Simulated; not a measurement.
## Nudged elastic band, with input and output: Zr4HS12 (charge +1) (part 1 of 2)

The run: nudged elastic band of Zr4HS12 (defect cell, 17 atoms in the cell, total charge +1). Method and program: DFT PBE+D3(BJ), scalar-relativistic, plane waves, PAW, no spin polarisation.

The structure derives from a Materials Project entry. It belongs to a series of runs on one base structure; here: climbing-image band for the jump of H by 1.05 A. Figures and captions count atoms from 1; the log counts them from 0 in places.

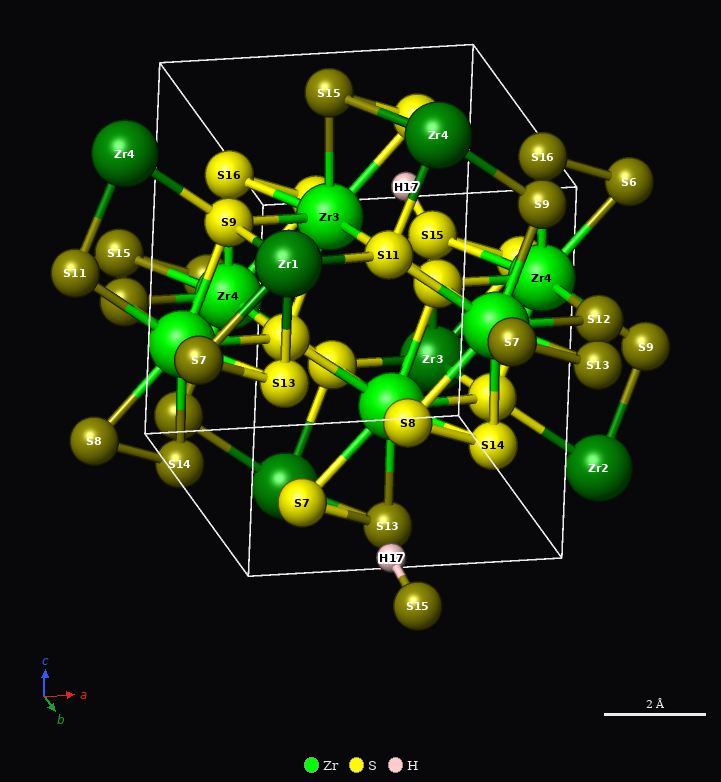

Figure 1. The structure as given in the input (ball-and-stick view of the cell of the calculation, seen at an oblique angle; neighbours outside the cell are drawn fainter; atoms are numbered from 1 in the order of the input). An atom can appear more than once, as a periodic image.

## Results in brief

| quantity | value |
| --- | --- |
| outcome | converged |
| highest image above the start | 0.008 eV |
| highest image above the end | 0.008 eV |
| electrons treated | 120 |
| hardware | 4 threads of Intel Xeon (Sapphire Rapids), 16 GiB of memory available, shared host |
| wall time | 3.1 min (CPU time 8.7 min) |
| peak memory | 1.9 GiB |

## Notes

The cell is charged and computed with a neutralising background, so its energy and pressure depend on the cell and aren't those of a real crystal. The order of the saddle point was not checked.

## Input
```yaml
crystal:
  lattice:
    - [5.0855085963, 3.6094684818, 0.0218585252]
    - [5.0855085963, -3.6094684818, 0.0218585252]
    - [1.1283849132, 0.0, -8.8280336076]
  atoms:
    - { symbol: Zr, position: [0.5192219123, 0.7667779655, 0.3434376839] }
    - { symbol: Zr, position: [0.0147123134, 0.2665352713, 0.3440451107] }
    - { symbol: Zr, position: [0.480464339, 0.2374329335, 0.6530294751] }
    - { symbol: Zr, position: [0.9977658861, 0.7211893497, 0.6483380078] }
    - { symbol: S, position: [0.8117681891, 0.0545903769, 0.8318837373] }
    - { symbol: S, position: [0.320263074, 0.5637468252, 0.8306243651] }
    - { symbol: S, position: [0.1850470731, 0.9354347644, 0.1644023207] }
    - { symbol: S, position: [0.6866882084, 0.4361550518, 0.1629864061] }
    - { symbol: S, position: [0.2431529547, 0.9944505214, 0.5556567558] }
    - { symbol: S, position: [0.7449337937, 0.4936186414, 0.557550426] }
    - { symbol: S, position: [0.75565265, 0.0032617346, 0.4462259798] }
    - { symbol: S, position: [0.2612035405, 0.5048767793, 0.4398649199] }
    - { symbol: S, position: [0.3896936057, 0.142936734, 0.1718093423] }
    - { symbol: S, position: [0.8920600254, 0.6399248146, 0.1705658484] }
    - { symbol: S, position: [0.593734191, 0.8620827863, 0.8373173842] }
    - { symbol: S, position: [0.1103063943, 0.3634682329, 0.8317531051] }
    - { symbol: H, position: [0.4935107277, 0.8886299238, -0.017380608] }
total_charge: 1
basis:
  ecutwfc: 420
  xc_grid: 2
kpoints:
  mp_grid: { grid: [3, 3, 2], shift: [0.0, 0.0, 0.5] }
hamiltonian:
  xc: pbe
  dispersion: d3bj
scf:
  occupations: { method: gaussian, width: 0.02 }
output:
  forces: true
neb:
  images: 5
  f_tol: 0.05
  max_iterations: 70
  order_check: false
  final_atoms:
    - { symbol: Zr, position: [0.5167779655, 0.7692219123, 0.3434376839] }
    - { symbol: Zr, position: [0.0165352713, 0.2647123134, 0.3440451107] }
    - { symbol: Zr, position: [0.4711893497, 0.2477658861, 0.6483380078] }
    - { symbol: Zr, position: [0.9874329335, 0.730464339, 0.6530294751] }
    - { symbol: S, position: [0.8045903769, 0.0617681891, 0.8318837373] }
    - { symbol: S, position: [0.3137468252, 0.570263074, 0.8306243651] }
    - { symbol: S, position: [0.1861550518, 0.9366882084, 0.1629864061] }
    - { symbol: S, position: [0.6854347644, 0.4350470731, 0.1644023207] }
    - { symbol: S, position: [0.2436186414, 0.9949337937, 0.557550426] }
    - { symbol: S, position: [0.7444505214, 0.4931529547, 0.5556567558] }
    - { symbol: S, position: [0.7532617346, 0.00565265, 0.4462259798] }
    - { symbol: S, position: [0.2548767793, 0.5112035405, 0.4398649199] }
    - { symbol: S, position: [0.3899248146, 0.1420600254, 0.1705658484] }
    - { symbol: S, position: [0.892936734, 0.6396936057, 0.1718093423] }
    - { symbol: S, position: [0.6120827863, 0.843734191, 0.8373173842] }
    - { symbol: S, position: [0.1134682329, 0.3603063943, 0.8317531051] }
    - { symbol: H, position: [0.6386299238, 0.7435107277, -0.017380608] }
```

Run as:
```bash
dft run input.yaml --threads 4 --pin off --max-ram 10240MiB --backend cpu --events-out ev --progress --plain --runs-dir out
```

## What the program printed
```
Warning: neb: disabling space-group detection — the band's intermediate images generally break the endpoint symmetry, so no spatial operation reduces the k-mesh or symmetrises the density, except that a semilocal band can use its path's symmetry ahead of convergence; time reversal is kept, so that k and −k are solved as one point where they differ and the mesh holds both, and exact exchange and, on two spinor components, a DFT+U term hold to it where the run has them: on two components no moment then forms, and a state that bears one, which a typed moment (crystal.atoms[].spin; refused beside efield: under a hybrid functional) reaches, can lie lower, under hf by electronvolts; crystal.symmetry.detect: false (a key that needs symmetry detection or time reversal refuses this as the deck is read) with time_reversal: false beside it drops time reversal too
Engine: dft, x86_64-unknown-linux-gnu
Pseudopotentials: kind: paw
Pseudopotential: Zr, paw, valence charge 12, recommended cutoff 420 eV (normal), Zr.paw
Pseudopotential: S, paw, valence charge 6, recommended cutoff 420 eV (normal), S.paw
Pseudopotential: H, paw, valence charge 1, recommended cutoff 420 eV (normal), H.paw
Functional definition: PBE
  parameter kappa = 0.804
  parameter beta = 0.06672455060314922
  exchange = pbe_x(kappa = kappa, mu = beta*pi^2/3)
  correlation = pbe_c(beta = beta)
parallel-image band execution: 4 concurrent image workers
NEB image 0
Crystal: 17 atoms, lattice volume = 324.273 Å³
Basis set: ecut = 420 eV, 6321 PW (Γ), exchange–correlation on 90×90×120 points (8 copies of the dense FFT grid, shifted against one another)
Bands: 77, of which v1, the nominal top of the filled ones, is band 60 counted from 1 (59 counted from 0)
Symmetry: 1 space group operations
k-points: 9 of 18 (time reversal used)
Non-local potential: Zr, projectors of the file, l = 0: 3, l = 1: 2, l = 2: 2, l = 3: 2
Non-local potential: S, projectors of the file, l = 0: 2, l = 1: 2, l = 2: 2
Non-local potential: H, projectors of the file, l = 0: 2, l = 1: 1
PAW form: soft (Blöchl's): semilocal exchange-correlation on the pseudo side does not see the compensation charge
PAW one-centre angular grid: Zr, 590 points (default); XC on 64 Gauss nodes
PAW one-centre angular grid: S, 110 points (default); XC on 64 Gauss nodes
PAW one-centre angular grid: H, 110 points (default); XC on 64 Gauss nodes
Initial density: superposition of atomic densities (neutral atoms scaled as one to the charged cell's electrons: chi_scale 0, normalization atom), corrected by the library's trained network
Initial wavefunctions: pseudopotential atomic-orbital guess
Functional: x = pbe(κ = 0.804, μ = 0.2195149727645171), c = pbe(β = 0.06672455060314922)
SCF iter   1: F=—  HF=-27609.769404 eV  |F-HF|=—  |Δ(HF+E_count)|=         —  Δρ=1.48e-2  dr2=3.57e0  ethr=1.77e-3  ⟨swp⟩=6.0  Hψ=2754  notcnv=0  defer=31
preconditioner: auto → Resta (q_TF=auto, 2.312 Å⁻¹)  ε∞=6.3  [insulator: Δε(μ)=0.901 eV  Ē_g=8.411 eV  σ=0.020 eV  W_gap=1.00  n_scr=70 (ndim 8)  ℏωp=19.3 eV  f_vac=0.005  D(μ)=0.00/eV (n_scr^D=0)  ε∞_Penn≈6.3]
SCF iter   2: F=—  HF=-27609.328645 eV  |F-HF|=—  |Δ(HF+E_count)|=   4.41e-1  Δρ=6.24e-3  dr2=7.35e-1  ethr=1.77e-3  ⟨swp⟩=2.0  Hψ=843  notcnv=0  defer=108
SCF iter   3: F=—  HF=-27609.216055 eV  |F-HF|=—  |Δ(HF+E_count)|=   1.13e-1  Δρ=1.58e-3  dr2=1.92e-2  ethr=6.13e-4  ⟨swp⟩=2.3  Hψ=849  notcnv=0  defer=108
SCF iter   4: F=—  HF=-27609.214078 eV  |F-HF|=—  |Δ(HF+E_count)|=   1.98e-3  Δρ=3.47e-4  dr2=4.34e-4  ethr=1.60e-5  ⟨swp⟩=2.9  Hψ=1209  notcnv=0  defer=109
SCF iter   5: F=—  HF=-27609.214242 eV  |F-HF|=—  |Δ(HF+E_count)|=   1.63e-4  Δρ=8.61e-5  dr2=3.82e-5  ethr=3.62e-7  ⟨swp⟩=2.0  Hψ=907  notcnv=0  defer=109
SCF iter   6: F=—  HF=-27609.214073 eV  |F-HF|=—  |Δ(HF+E_count)|=   1.69e-4  Δρ=2.29e-5  dr2=3.89e-6  ethr=3.18e-8  ⟨swp⟩=2.0  Hψ=944  notcnv=0  defer=109
SCF iter   7: F=—  HF=-27609.214076 eV  |F-HF|=—  |Δ(HF+E_count)|=   3.57e-6  Δρ=6.02e-6  dr2=2.18e-7  ethr=3.24e-9  ⟨swp⟩=2.0  Hψ=980  notcnv=0  defer=109
SCF iter   8: F=-27609.214077 eV  HF=-27609.214077 eV  |F-HF|=6.54e-9  |Δ(HF+E_count)|=   2.51e-7  Δρ=1.41e-6  dr2=9.39e-9  ethr=8.33e-11  ⟨swp⟩=4.0  Hψ=2205  notcnv=0
SCF 1 converged in 8 iterations: F = -27609.214077 eV  dr2 = 9.39e-9
  greatest PAW one-centre occupation: 0.995 electrons in one spin orbital (limit 2), on the Zr atom at site 3 (counted from 0), in its partial waves of l = 0
NSCF: frozen V_eff on 9 k-points
NEB image 6
SCF iter   1: F=—  HF=-27609.769429 eV  |F-HF|=—  |Δ(HF+E_count)|=         —  Δρ=1.48e-2  dr2=3.57e0  ethr=1.77e-3  ⟨swp⟩=6.0  Hψ=2759  notcnv=0  defer=30
SCF iter   2: F=—  HF=-27609.328681 eV  |F-HF|=—  |Δ(HF+E_count)|=   4.41e-1  Δρ=6.24e-3  dr2=7.35e-1  ethr=1.77e-3  ⟨swp⟩=2.0  Hψ=843  notcnv=0  defer=108
SCF iter   3: F=—  HF=-27609.216068 eV  |F-HF|=—  |Δ(HF+E_count)|=   1.13e-1  Δρ=1.58e-3  dr2=1.93e-2  ethr=6.12e-4  ⟨swp⟩=2.3  Hψ=849  notcnv=0  defer=108
SCF iter   4: F=—  HF=-27609.214059 eV  |F-HF|=—  |Δ(HF+E_count)|=   2.01e-3  Δρ=3.47e-4  dr2=4.35e-4  ethr=1.61e-5  ⟨swp⟩=3.0  Hψ=1210  notcnv=0  defer=109
SCF iter   5: F=—  HF=-27609.214230 eV  |F-HF|=—  |Δ(HF+E_count)|=   1.71e-4  Δρ=8.58e-5  dr2=3.80e-5  ethr=3.62e-7  ⟨swp⟩=2.0  Hψ=906  notcnv=0  defer=109
SCF iter   6: F=—  HF=-27609.214073 eV  |F-HF|=—  |Δ(HF+E_count)|=   1.57e-4  Δρ=2.28e-5  dr2=3.86e-6  ethr=3.16e-8  ⟨swp⟩=2.0  Hψ=944  notcnv=0  defer=109
SCF iter   7: F=—  HF=-27609.214076 eV  |F-HF|=—  |Δ(HF+E_count)|=   3.54e-6  Δρ=6.00e-6  dr2=2.17e-7  ethr=3.22e-9  ⟨swp⟩=2.0  Hψ=980  notcnv=0  defer=109
SCF iter   8: F=-27609.214077 eV  HF=-27609.214077 eV  |F-HF|=6.49e-9  |Δ(HF+E_count)|=   2.51e-7  Δρ=1.40e-6  dr2=9.41e-9  ethr=8.33e-11  ⟨swp⟩=4.0  Hψ=2205  notcnv=0
SCF 2 converged in 8 iterations: F = -27609.214077 eV  dr2 = 9.41e-9
[... from here on the iterations of each SCF are left out, up to the last one ...]
NSCF: frozen V_eff on 9 k-points
NEB end point (image 0): max|allowed force component| = 5.878e-3 eV/Å (the criterion of neb.relax_end_points is 1.000e-2)
NEB end point (image 6): max|allowed force component| = 5.878e-3 eV/Å (the criterion of neb.relax_end_points is 1.000e-2)
NEB image 1
preconditioner: auto → Resta (q_TF=auto, 2.312 Å⁻¹)  ε∞=6.3  [insulator: Δε(μ)=0.889 eV  Ē_g=8.419 eV  σ=0.020 eV  W_gap=1.00  n_scr=70 (ndim 8)  ℏωp=19.3 eV  f_vac=0.005  D(μ)=0.00/eV (n_scr^D=0)  ε∞_Penn≈6.3]
SCF 3 converged in 8 iterations: F = -27609.195341 eV  dr2 = 8.79e-9
NEB image 2
preconditioner: auto → Resta (q_TF=auto, 2.312 Å⁻¹)  ε∞=6.3  [insulator: Δε(μ)=0.880 eV  Ē_g=8.423 eV  σ=0.020 eV  W_gap=1.00  n_scr=70 (ndim 8)  ℏωp=19.3 eV  f_vac=0.005  D(μ)=0.00/eV (n_scr^D=0)  ε∞_Penn≈6.3]
SCF 4 converged in 8 iterations: F = -27609.162479 eV  dr2 = 9.31e-9
NEB image 3
preconditioner: auto → Resta (q_TF=auto, 2.312 Å⁻¹)  ε∞=6.3  [insulator: Δε(μ)=0.878 eV  Ē_g=8.425 eV  σ=0.020 eV  W_gap=1.00  n_scr=70 (ndim 8)  ℏωp=19.3 eV  f_vac=0.005  D(μ)=0.00/eV (n_scr^D=0)  ε∞_Penn≈6.3]
SCF 5 converged in 8 iterations: F = -27609.147115 eV  dr2 = 9.64e-9
NEB image 4
SCF 6 converged in 8 iterations: F = -27609.162479 eV  dr2 = 9.42e-9
NEB image 5
SCF 7 converged in 8 iterations: F = -27609.195341 eV  dr2 = 9.04e-9
NEB iter   1: max|band force component| = 1.841e0 eV/Å  barrier→ = 0.0670 eV  barrier← = 0.0670 eV  Δτ_max = 0.0564 Å  (56 SCF iters)
NEB image 1
Initial density: handed on by an earlier stage of this run
Initial wavefunctions: those handed on with the density
preconditioner: auto → Resta (q_TF=auto, 2.312 Å⁻¹)  ε∞=6.1  [insulator: Δε(μ)=1.048 eV  Ē_g=8.607 eV  σ=0.020 eV  W_gap=1.00  n_scr=70 (ndim 8)  ℏωp=19.3 eV  f_vac=0.009  D(μ)=0.00/eV (n_scr^D=0)  ε∞_Penn≈6.1]
SCF 8 converged in 7 iterations: F = -27609.206347 eV  dr2 = 1.83e-8
NEB image 2
preconditioner: auto → Resta (q_TF=auto, 2.312 Å⁻¹)  ε∞=6.0  [insulator: Δε(μ)=1.026 eV  Ē_g=8.612 eV  σ=0.020 eV  W_gap=1.00  n_scr=70 (ndim 8)  ℏωp=19.3 eV  f_vac=0.009  D(μ)=0.00/eV (n_scr^D=0)  ε∞_Penn≈6.0]
SCF 9 converged in 7 iterations: F = -27609.194091 eV  dr2 = 4.88e-8
NEB image 3
preconditioner: auto → Resta (q_TF=auto, 2.312 Å⁻¹)  ε∞=6.0  [insulator: Δε(μ)=1.017 eV  Ē_g=8.614 eV  σ=0.020 eV  W_gap=1.00  n_scr=70 (ndim 8)  ℏωp=19.3 eV  f_vac=0.009  D(μ)=0.00/eV (n_scr^D=0)  ε∞_Penn≈6.0]
SCF 10 converged in 7 iterations: F = -27609.188578 eV  dr2 = 6.28e-8
NEB image 4
SCF 11 converged in 7 iterations: F = -27609.194090 eV  dr2 = 4.87e-8
NEB image 5
SCF 12 converged in 7 iterations: F = -27609.206347 eV  dr2 = 1.84e-8
NEB iter   2: max|band force component| = 7.770e-1 eV/Å  barrier→ = 0.0255 eV  barrier← = 0.0255 eV  Δτ_max = 0.0638 Å  (35 SCF iters)
NEB image 1
preconditioner: auto → Resta (q_TF=auto, 2.312 Å⁻¹)  ε∞=6.1  [insulator: Δε(μ)=1.055 eV  Ē_g=8.600 eV  σ=0.020 eV  W_gap=1.00  n_scr=70 (ndim 8)  ℏωp=19.3 eV  f_vac=0.008  D(μ)=0.00/eV (n_scr^D=0)  ε∞_Penn≈6.1]
SCF 13 converged in 7 iterations: F = -27609.210164 eV  dr2 = 1.55e-8
NEB image 2
preconditioner: auto → Resta (q_TF=auto, 2.312 Å⁻¹)  ε∞=6.1  [insulator: Δε(μ)=1.035 eV  Ē_g=8.602 eV  σ=0.020 eV  W_gap=1.00  n_scr=70 (ndim 8)  ℏωp=19.3 eV  f_vac=0.008  D(μ)=0.00/eV (n_scr^D=0)  ε∞_Penn≈6.1]
SCF 14 converged in 7 iterations: F = -27609.205111 eV  dr2 = 3.17e-8
NEB image 3
preconditioner: auto → Resta (q_TF=auto, 2.312 Å⁻¹)  ε∞=6.1  [insulator: Δε(μ)=1.028 eV  Ē_g=8.603 eV  σ=0.020 eV  W_gap=1.00  n_scr=70 (ndim 8)  ℏωp=19.3 eV  f_vac=0.008  D(μ)=0.00/eV (n_scr^D=0)  ε∞_Penn≈6.1]
SCF 15 converged in 7 iterations: F = -27609.203044 eV  dr2 = 3.56e-8
NEB image 4
SCF 16 converged in 7 iterations: F = -27609.205111 eV  dr2 = 3.17e-8
NEB image 5
SCF 17 converged in 7 iterations: F = -27609.210164 eV  dr2 = 1.57e-8
NEB iter   3: max|band force component| = 1.071e-1 eV/Å  barrier→ = 0.0110 eV  barrier← = 0.0110 eV  CI = image 3  Δτ_max = 0.0201 Å  (35 SCF iters)
NEB image 1
preconditioner: auto → Resta (q_TF=auto, 2.312 Å⁻¹)  ε∞=6.1  [insulator: Δε(μ)=1.050 eV  Ē_g=8.602 eV  σ=0.020 eV  W_gap=1.00  n_scr=70 (ndim 8)  ℏωp=19.3 eV  f_vac=0.009  D(μ)=0.00/eV (n_scr^D=0)  ε∞_Penn≈6.1]
SCF 18 converged in 6 iterations: F = -27609.211770 eV  dr2 = 4.44e-8
NEB image 2
preconditioner: auto → Resta (q_TF=auto, 2.312 Å⁻¹)  ε∞=6.1  [insulator: Δε(μ)=1.029 eV  Ē_g=8.604 eV  σ=0.020 eV  W_gap=1.00  n_scr=70 (ndim 8)  ℏωp=19.3 eV  f_vac=0.009  D(μ)=0.00/eV (n_scr^D=0)  ε∞_Penn≈6.1]
SCF 19 converged in 6 iterations: F = -27609.208018 eV  dr2 = 8.95e-8
NEB image 3
preconditioner: auto → Resta (q_TF=auto, 2.312 Å⁻¹)  ε∞=6.1  [insulator: Δε(μ)=1.021 eV  Ē_g=8.605 eV  σ=0.020 eV  W_gap=1.00  n_scr=70 (ndim 8)  ℏωp=19.3 eV  f_vac=0.009  D(μ)=0.00/eV (n_scr^D=0)  ε∞_Penn≈6.1]
SCF 20 converged in 7 iterations: F = -27609.206292 eV  dr2 = 1.17e-8
NEB image 4
SCF 21 converged in 6 iterations: F = -27609.208018 eV  dr2 = 8.95e-8
NEB image 5
iter 1 solved again at ethr=2.45e-6 eV; its pass at ethr=3.10e-3 eV (dr2=2.94e-3 eV) is discarded
SCF iter   1: F=—  HF=-27609.212478 eV  |F-HF|=—  |Δ(HF+E_count)|=         —  Δρ=9.71e-4  dr2=2.99e-3  ethr=2.45e-6  ⟨swp⟩=2.9  Hψ=2727  notcnv=0  defer=1
SCF iter   2: F=—  HF=-27609.212019 eV  |F-HF|=—  |Δ(HF+E_count)|=   4.59e-4  Δρ=4.69e-4  dr2=4.39e-4  ethr=2.45e-6  ⟨swp⟩=3.2  Hψ=1046  notcnv=0
SCF iter   3: F=—  HF=-27609.211961 eV  |F-HF|=—  |Δ(HF+E_count)|=   5.82e-5  Δρ=1.16e-4  dr2=3.73e-5  ethr=3.66e-7  ⟨swp⟩=3.0  Hψ=1316  notcnv=0
SCF iter   4: F=—  HF=-27609.211769 eV  |F-HF|=—  |Δ(HF+E_count)|=   1.91e-4  Δρ=2.70e-5  dr2=3.16e-6  ethr=3.11e-8  ⟨swp⟩=2.0  Hψ=962  notcnv=0
SCF iter   5: F=—  HF=-27609.211770 eV  |F-HF|=—  |Δ(HF+E_count)|=   5.46e-7  Δρ=9.09e-6  dr2=3.83e-7  ethr=2.64e-9  ⟨swp⟩=2.1  Hψ=951  notcnv=0
SCF iter   6: F=-27609.211770 eV  HF=-27609.211770 eV  |F-HF|=1.11e-8  |Δ(HF+E_count)|=   1.56e-7  Δρ=2.78e-6  dr2=4.44e-8  ethr=8.33e-11  ⟨swp⟩=4.1  Hψ=2202  notcnv=0
SCF 22 converged in 6 iterations: F = -27609.211770 eV  dr2 = 4.44e-8
NEB image 1
NSCF: frozen V_eff on 9 k-points
NEB image 2
NSCF: frozen V_eff on 9 k-points
NEB image 4
NSCF: frozen V_eff on 9 k-points
NEB image 5
NSCF: frozen V_eff on 9 k-points
NEB image 3
NSCF: frozen V_eff on 9 k-points
the band table was solved once a step of the walk had ended and its energy, with any forces and stress, was formed, with the checks that follow a solve (2989 applications of the Hamiltonian). They found nothing against the state; the energy, forces and stress were not computed again (output.eigenvalues in the input reference)
NEB iter   4: max|band force component| = 3.696e-2 eV/Å  barrier→ = 0.0078 eV  barrier← = 0.0078 eV  CI = image 3  Δτ_max = 0.0000 Å  (31 SCF iters)
```

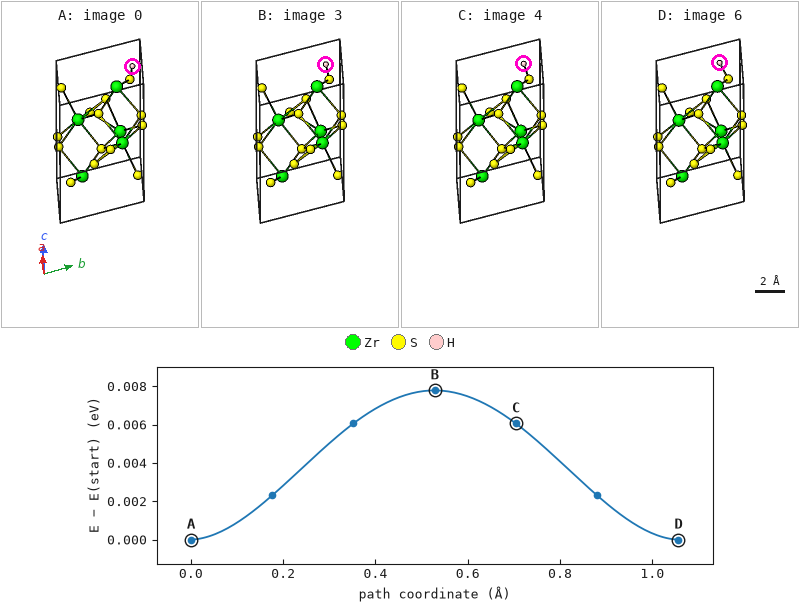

Figure 2. Images of the last band (counted from 0; ball-and-stick, simulation cell, seen at an oblique angle), with the moving atom and its periodic copies ringed, above the energy along the path; the line is a cubic interpolation that uses the forces. The highest image is number 3, 0.008 eV above the start and 0.008 eV above the end (the climbing image); start and end have the same energy. The path is 1.06 Å long, and H17 moves most (1.05 Å). The band converged in 4 iterations.

```
SCF converged after 7 iterations
Free energy (F): -27609.206292 eV
Harris-Foulkes:  -27609.206292 eV  (|F-HF|=1.78e-9)
Internal energy: -27609.206292 eV  (E = F + TS)
E sigma→0 (E₀):  -27609.206292 eV
Fermi energy:    8.374231 eV
--- Per-component energies (eV) ---
  E_band       = -554.653045
  E_kinetic    = 2623.190327
  E_local      = -5657.672905  (includes V_loc(G=0)·N_el)
  E_nonlocal   = 655.329630
  E_hartree    = 2012.077261
  E_xc         = -1819.100849
  E_vxc        = -1822.392383  (∫ρ·V_xc dr)
  E_paw        = -19016.773289  (= ΣΔE_a)
  E_vpaw       = -377.260596  (= ΣTr[D̂ρ^β])
  E_aug_tail   = -0.001006  (compensation charges beyond the density's cutoff)
  E_ewald      = -6400.220482
  E_disp       = -6.034979  (pairwise vdW)
  E_smearing   = -0.000000  (= −TS)
  E_closure    = 0.000000  (closes the sum)
  E_deformation_potential = 15.023671  (in the stress; not in F)
  Σ components = -27609.206292   (vs F -27609.206292, Δ=0.00e0)
```
